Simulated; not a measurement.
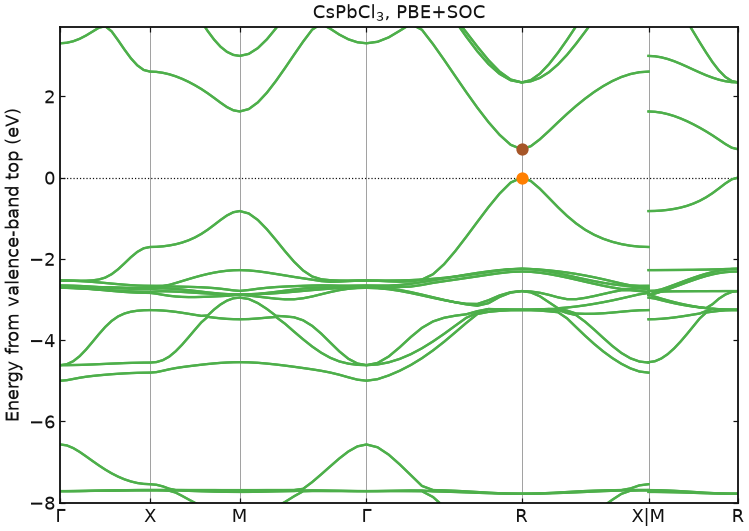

Band structure of cubic perovskite-type CsPbCl$_{3}$, space group Pm-3m, 5 atoms in the cell (cubic a = 5.605 Å). Level of theory: PBE, built-in PAW, spin-orbit coupling, no magnetisation, 4×4×4 k mesh, 420 eV cutoff. Energies are counted from the top of the valence band.

A semiconductor. The gap along this path is 0.70 eV and direct: both edges lie at R. The direct gaps are 4.32 eV at X, 0.70 eV at R and 5.84 eV at Γ.

LDA, GGA and most meta-GGA functionals understate gaps. CsPbCl3 is cubic only at high temperature; at room temperature it is distorted.

Cost: the PBE band structure with spin-orbit coupling behind this took 2.9 min of wall time on 2 threads of Intel Xeon at 2.5 GHz (Skylake/Cascade Lake). Shared host; development build.
